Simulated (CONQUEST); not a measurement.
Run report: LuP, geometry relaxation (part 1 of 2)

System: LuP (4 atoms in the cell).
Method: Kohn-Sham DFT of a periodic cell, PBE, PseudoDojo NC PBE, no spin polarisation (CONQUEST 1.3).

The structure derives from a Materials Project entry. It belongs to a series of runs on one base structure; here: atoms moved at random by about 0.02 A.

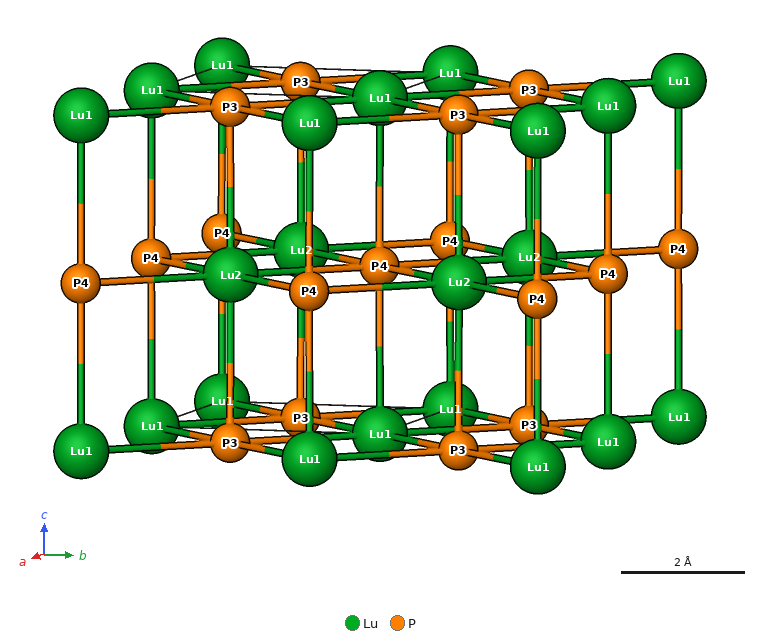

Fig. 1: The input geometry (ball-and-stick view of the cell of the calculation, repeated 2 × 2 × 1, seen slightly off an axis; atoms are numbered from 1 in the order of the input). Near neighbours in the crystal (not all of them lie inside the picture): Lu has 6 P at 2.72 to 2.80 Å; P has 6 Lu at 2.72 to 2.80 Å.

Input
```
IO.Title LuP
IO.Coordinates coords.dat
IO.FractionalAtomicCoords T
IO.Iprint 2
IO.Iprint_init 1
General.NumberOfSpecies 2
General.PseudopotentialType hamann
AtomMove.TypeOfRun sqnm
AtomMove.FullStress T
Grid.GridCutoff 80
DM.SolutionMethod ordern
DM.L_range 16
DM.LVariations 60
minE.LTolerance 1e-6
minE.SCTolerance 1e-5
SC.MaxIters 100
IO.AtomChargeOutput T
AtomMove.NumSteps 30
AtomMove.WriteExtXYZ T
AtomMove.OutputFreq 1
AtomMove.WriteXSF F
IO.Iprint_SC 1
IO.Iprint_DM 1
AtomMove.MaxForceTol 5e-4
%block ChemicalSpeciesLabel
1 174.970 Lu
2 30.970 P
%endblock
```

Command:
```bash
OMP_NUM_THREADS=1 Conquest
```

What the program printed
```
Simulation cell dimensions:     7.3810 a0 x     7.3810 a0 x    10.4383 a0

      Atomic coordinates (a0)
         Atom         X         Y         Z  Species
            1    0.0165    0.0499    0.0036        1
            2    3.7070    3.7404    5.2228        1
            3    3.6394    3.7016   10.4303        2
            4    7.3299    0.0111    5.2111        2
        This calculation includes non-local pseudopotentials,
         with a maximum core radius of      9.02684318

WARNING: S range greater than L !     18.913809189250     16.000000000000

    Job title: LuP
    Job to be run: SQNM atomic relaxation

    Ground state search:
      Support functions represented with PAO basis
      1:1 PAO to SF mapping
      Non-spin-polarised electrons
      Solving for the K matrix using order N with LNV

    Integration grid size:     32 x   32 x   48

    Integration grid spacing:  0.231 a0 x 0.231 a0 x 0.217 a0

    Number of species:  2
    --------------------------------------------------------
    |   #  mass (au)  Charge (e)  SF Rad (a0)  NSF  Label  |
    --------------------------------------------------------
    |   1    174.970      11.000        9.457   10  Lu     |
    |   2     30.970       5.000        7.150    4  P      |
    --------------------------------------------------------
          SCF tolerance:                 0.00001000
          SCF iterations:               100
          O(N) tolerance:                0.00000100
          O(N) iterations:               60

          Density Matrix range  = 16.0000 a0

    The functional used will be GGA PBE96

    Minimum blocs/proc is      768. Maximum blocs/proc is      768
    set_atom_dens: In set_atomic_density, electrons :      32.000000000000
    InvS: starting loop
    InvS: Iter:   1   omega:      0.93267 deltaomega:      0.93267 R:      0.18251
    InvS: Iter:   2   omega:      0.87864 deltaomega:     -0.05403 R:      0.17714
    InvS: Iter:   3   omega:      0.79485 deltaomega:     -0.08379 R:      0.16849
    InvS: Iter:   4   omega:      0.67859 deltaomega:     -0.11626 R:      0.15568
    InvS: Iter:   5   omega:      0.53473 deltaomega:     -0.14386 R:      0.13819
    InvS: Iter:   6   omega:      0.38079 deltaomega:     -0.15394 R:      0.11662
    InvS: Iter:   7   omega:      0.24572 deltaomega:     -0.13507 R:      0.09368
    InvS: Iter:   8   omega:      0.14793 deltaomega:     -0.09779 R:      0.07269
    InvS: Iter:   9   omega:      0.08329 deltaomega:     -0.06464 R:      0.05454
    InvS: Iter:  10   omega:      0.04351 deltaomega:     -0.03978 R:      0.03942
    InvS: Iter:  11   omega:      0.01999 deltaomega:     -0.02351 R:      0.02672
    InvS: Iter:  12   omega:      0.00795 deltaomega:     -0.01205 R:      0.01685
    InvS: Iter:  13   omega:      0.00650 deltaomega:     -0.00144 R:      0.01524
    InvS: Iter:  14   omega:      0.01018 deltaomega:      0.00368 R:      0.01907
    InvS: truncation error reached after  14 iterations

    Screened ion int: energy:     -71.624044520476 Ha

    sqnm: starting SQNM atomic relaxation
    sqnm: Tolerance:   0.0005 Ha/a0 Maximum steps:   30

      lateDM: reached residual of     0.997273E-06 after  52 iterations

          Harris-Foulkes Energy            :      -107.575862976096630 Ha

      lateDM: reset since failed to reduce residual after  30 iterations with energy and residual:       -29.414944 Ha     0.243734E-04

      lateDM: reached residual of     0.730760E-06 after  18 iterations

          Harris-Foulkes Energy            :      -107.523316547708319 Ha

      lateDM: reached residual of     0.990926E-06 after  14 iterations

          Harris-Foulkes Energy            :      -107.523410184016285 Ha

      lateDM: reached residual of     0.963479E-06 after   5 iterations

          Harris-Foulkes Energy            :      -107.523578821473819 Ha

      lateDM: reached residual of     0.732953E-06 after   1 iterations

          Harris-Foulkes Energy            :      -107.523578436603771 Ha
      PulayMixSC: Reached SCF tolerance of  0.61998E-05 after      5 iterations
      | Number of electrons      =        32.000046
      |* Harris-Foulkes energy   =      -107.523578436603771 Ha
      |* DFT total energy        =      -107.523578133954004 Ha

      force: Forces on atoms (Ha/a0)
      force:  Atom   X              Y              Z
      force:     1  -0.0048856561  -0.0060368708  -0.0006101883
      force:     2  -0.0048858132  -0.0060369298  -0.0006102698
      force:     3   0.0027306640   0.0016664878   0.0006001112
      force:     4   0.0027308252   0.0016664479   0.0006000003

      force: Maximum force :        0.00603693(Ha/a0) on atom         2 in y direction
      force: Force Residual:        0.00596997 Ha/a0
      force: Total stress:         -2.34973547    -0.04245209     0.03196607 GPa
                            -0.04243355    -4.19285324     0.01253182
                             0.03195311     0.01252366    -5.03696233
      force: Average pressure:      3.85985035 GPa

      get_E_and_F: Change in energy during last step of electronic optimisation:  0.38487E-06

    GeomOpt - Iter:    0 MaxF:   0.00603693 Ha/a0 E:    -107.52357844 Ha dE:     0.00000000 Ha

      back_lm: Initial energy is      -107.523578 Ha

      lateDM: reached residual of     0.949449E-06 after   9 iterations

          Harris-Foulkes Energy            :      -107.523711650373457 Ha
      PulayMixSC: reached SCF residual of  0.56180E-05 after      1 iterations
      | Number of electrons      =        32.000000
      |* Harris-Foulkes energy   =      -107.523711650373457 Ha
      |* DFT total energy        =      -107.523711514652618 Ha
      get_E_and_F: Change in energy during last step of electronic optimisation: -0.13321E-03

WARNING: Electronic structure dE is similar to atom movement dE; increase tolerance     -0.000133213770     -0.000133213770

      force: Forces on atoms (Ha/a0)
      force:  Atom   X              Y              Z
      force:     1  -0.0025030593  -0.0040679352  -0.0002406936
      force:     2  -0.0025027090  -0.0040679454  -0.0002403877
      force:     3   0.0015646724   0.0004124760   0.0004054139
      force:     4   0.0015645835   0.0004124837   0.0004054681

      force: Maximum force :        0.00406795(Ha/a0) on atom         2 in y direction
      force: Force Residual:        0.00358141 Ha/a0
      force: Total stress:         -2.21585307    -0.00924491     0.03067133 GPa
                            -0.00829648    -3.85645956     0.01590262
                             0.03062387     0.01571560    -5.06128291
      force: Average pressure:      3.71119851 GPa

      back_lm: Exit after    1 iterations with energy      -107.523712 Ha

      Simulation cell dimensions:     7.3810 a0 x     7.3810 a0 x    10.4383 a0

      Atomic coordinates (a0)
         Atom         X         Y         Z  Species
            1    0.0117    0.0438    0.0030        1
            2    3.7022    3.7343    5.2222        1
            3    3.6422    3.7032   10.4309        2
            4    7.3327    0.0127    5.2117        2
    sqnm: search direction has magnitude          0.00308717

    GeomOpt - Iter:    1 MaxF:   0.00406795 Ha/a0 E:    -107.52371165 Ha dE:    -0.00013321 Ha

    Force Residual:              0.00358141 Ha/a0
    Maximum force:               0.00406795 Ha/a0
    Force tolerance:             0.00050000 Ha/a0
    Energy change:              -0.00013321 Ha
      single_step: initial energy is      -107.523712 Ha

      lateDM: reached residual of     0.962282E-06 after   8 iterations

          Harris-Foulkes Energy            :      -107.523773287600335 Ha
      PulayMixSC: reached SCF residual of  0.43803E-05 after      1 iterations
      | Number of electrons      =        32.000000
      |* Harris-Foulkes energy   =      -107.523773287600335 Ha
      |* DFT total energy        =      -107.523773188300424 Ha
      get_E_and_F: Change in energy during last step of electronic optimisation: -0.61637E-04

WARNING: Electronic structure dE is similar to atom movement dE; increase tolerance     -0.000061637227     -0.000061637227

      force: Forces on atoms (Ha/a0)
      force:  Atom   X              Y              Z
      force:     1  -0.0029953578  -0.0044040891  -0.0003230625
      force:     2  -0.0029956757  -0.0044040831  -0.0003234431
      force:     3   0.0014818203   0.0002710048   0.0003896874
      force:     4   0.0014818514   0.0002710101   0.0003896768

      force: Maximum force :        0.00440409(Ha/a0) on atom         1 in y direction
      force: Force Residual:        0.00393031 Ha/a0
      force: Total stress:         -2.16813058     0.00255723     0.02850501 GPa
                             0.00365531    -3.65341784     0.01194081
                             0.02845736     0.01172726    -5.08269952
      force: Average pressure:      3.63474931 GPa

      Simulation cell dimensions:     7.3810 a0 x     7.3810 a0 x    10.4383 a0

      Atomic coordinates (a0)
         Atom         X         Y         Z  Species
            1    0.0096    0.0403    0.0028        1
            2    3.7001    3.7308    5.2220        1
            3    3.6435    3.7035   10.4313        2
            4    7.3340    0.0130    5.2121        2
    sqnm: search direction has magnitude          0.00230497

    GeomOpt - Iter:    2 MaxF:   0.00440409 Ha/a0 E:    -107.52377329 Ha dE:    -0.00006164 Ha

    Force Residual:              0.00393031 Ha/a0
    Maximum force:               0.00440409 Ha/a0
    Force tolerance:             0.00050000 Ha/a0
    Energy change:              -0.00006164 Ha
      single_step: initial energy is      -107.523773 Ha

      lateDM: reached residual of     0.901458E-06 after   7 iterations

          Harris-Foulkes Energy            :      -107.523814705977770 Ha
      PulayMixSC: reached SCF residual of  0.28224E-05 after      1 iterations
      | Number of electrons      =        32.000000
      |* Harris-Foulkes energy   =      -107.523814705977770 Ha
      |* DFT total energy        =      -107.523814662652811 Ha
      get_E_and_F: Change in energy during last step of electronic optimisation: -0.41418E-04

WARNING: Electronic structure dE is similar to atom movement dE; increase tolerance     -0.000041418377     -0.000041418377

      force: Forces on atoms (Ha/a0)
      force:  Atom   X              Y              Z
      force:     1  -0.0023753425  -0.0039348077  -0.0002450023
      force:     2  -0.0023751117  -0.0039347927  -0.0002445838
      force:     3   0.0014670867   0.0002557593   0.0003770819
      force:     4   0.0014670615   0.0002557502   0.0003771028

      force: Maximum force :        0.00393481(Ha/a0) on atom         1 in y direction
      force: Force Residual:        0.00343105 Ha/a0
      force: Total stress:         -2.13800518     0.00009686     0.02320002 GPa
                             0.00129713    -3.48567283     0.00791033
                             0.02315227     0.00767825    -5.09757374
      force: Average pressure:      3.57375058 GPa

      Simulation cell dimensions:     7.3810 a0 x     7.3810 a0 x    10.4383 a0

      Atomic coordinates (a0)
         Atom         X         Y         Z  Species
            1    0.0080    0.0375    0.0027        1
            2    3.6985    3.7280    5.2218        1
            3    3.6442    3.7033   10.4315        2
            4    7.3347    0.0128    5.2123        2
    sqnm: search direction has magnitude          0.00104110

    GeomOpt - Iter:    3 MaxF:   0.00393481 Ha/a0 E:    -107.52381471 Ha dE:    -0.00004142 Ha

    Force Residual:              0.00343105 Ha/a0
    Maximum force:               0.00393481 Ha/a0
    Force tolerance:             0.00050000 Ha/a0
    Energy change:              -0.00004142 Ha
      single_step: initial energy is      -107.523815 Ha

      lateDM: reached residual of     0.996708E-06 after   3 iterations

          Harris-Foulkes Energy            :      -107.523831178011562 Ha
      PulayMixSC: reached SCF residual of  0.57145E-06 after      1 iterations
      | Number of electrons      =        32.000000
      |* Harris-Foulkes energy   =      -107.523831178011562 Ha
      |* DFT total energy        =      -107.523831176416493 Ha
      get_E_and_F: Change in energy during last step of electronic optimisation: -0.16472E-04

WARNING: Electronic structure dE is similar to atom movement dE; increase tolerance     -0.000016472034     -0.000016472034

      force: Forces on atoms (Ha/a0)
      force:  Atom   X              Y              Z
      force:     1  -0.0023963557  -0.0038704834  -0.0002530529
      force:     2  -0.0023965044  -0.0038704774  -0.0002533589
      force:     3   0.0014720887   0.0002118757   0.0003672872
      force:     4   0.0014721411   0.0002118799   0.0003672361

      force: Maximum force :        0.00387048(Ha/a0) on atom         1 in y direction
      force: Force Residual:        0.00340107 Ha/a0
      force: Total stress:         -2.11739520     0.00358189     0.02269317 GPa
                             0.00538162    -3.38432765     0.00573432
                             0.02264323     0.00539536    -5.09711682
      force: Average pressure:      3.53294655 GPa

      Simulation cell dimensions:     7.3810 a0 x     7.3810 a0 x    10.4383 a0

      Atomic coordinates (a0)
         Atom         X         Y         Z  Species
            1    0.0075    0.0362    0.0026        1
            2    3.6980    3.7267    5.2218        1
            3    3.6447    3.7032   10.4316        2
            4    7.3352    0.0127    5.2124        2
    sqnm: search direction has magnitude          0.00536336

    GeomOpt - Iter:    4 MaxF:   0.00387048 Ha/a0 E:    -107.52383118 Ha dE:    -0.00001647 Ha

    Force Residual:              0.00340107 Ha/a0
    Maximum force:               0.00387048 Ha/a0
    Force tolerance:             0.00050000 Ha/a0
    Energy change:              -0.00001647 Ha
      single_step: initial energy is      -107.523831 Ha

      lateDM: reached residual of     0.964355E-06 after  12 iterations

          Harris-Foulkes Energy            :      -107.523920657925970 Ha

      lateDM: reached residual of     0.819607E-06 after   1 iterations

          Harris-Foulkes Energy            :      -107.523920395653590 Ha
      PulayMixSC: Reached SCF tolerance of  0.53584E-05 after      2 iterations
      | Number of electrons      =        32.000022
      |* Harris-Foulkes energy   =      -107.523920395653590 Ha
      |* DFT total energy        =      -107.523920218320228 Ha
      get_E_and_F: Change in energy during last step of electronic optimisation:  0.26227E-06

      force: Forces on atoms (Ha/a0)
      force:  Atom   X              Y              Z
      force:     1  -0.0018128361  -0.0028681614  -0.0001835843
      force:     2  -0.0018137222  -0.0028681456  -0.0001850694
      force:     3   0.0012056579  -0.0001862889   0.0003112622
      force:     4   0.0012059761  -0.0001862632   0.0003109487

      force: Maximum force :        0.00286816(Ha/a0) on atom         1 in y direction
      force: Force Residual:        0.00256259 Ha/a0
      force: Total stress:         -2.02803629     0.04356253     0.02104847 GPa
                             0.04458949    -2.86713395    -0.00140008
                             0.02102583    -0.00158745    -5.10412642
      force: Average pressure:      3.33309889 GPa

      Simulation cell dimensions:     7.3810 a0 x     7.3810 a0 x    10.4383 a0

      Atomic coordinates (a0)
         Atom         X         Y         Z  Species
            1    0.0053    0.0299    0.0025        1
            2    3.6958    3.7204    5.2216        1
            3    3.6480    3.7037   10.4324        2
            4    7.3385    0.0132    5.2132        2
    sqnm: search direction has magnitude          0.00749273

    GeomOpt - Iter:    5 MaxF:   0.00286816 Ha/a0 E:    -107.52392040 Ha dE:    -0.00008922 Ha

    Force Residual:              0.00256259 Ha/a0
    Maximum force:               0.00286816 Ha/a0
    Force tolerance:             0.00050000 Ha/a0
    Energy change:              -0.00008922 Ha
      single_step: initial energy is      -107.523920 Ha
```

The PBE relaxation behind this took 20 min (wall time) on one thread of Intel Xeon Platinum 8375C (Ice Lake). The host was shared with other jobs, which can slow a run.
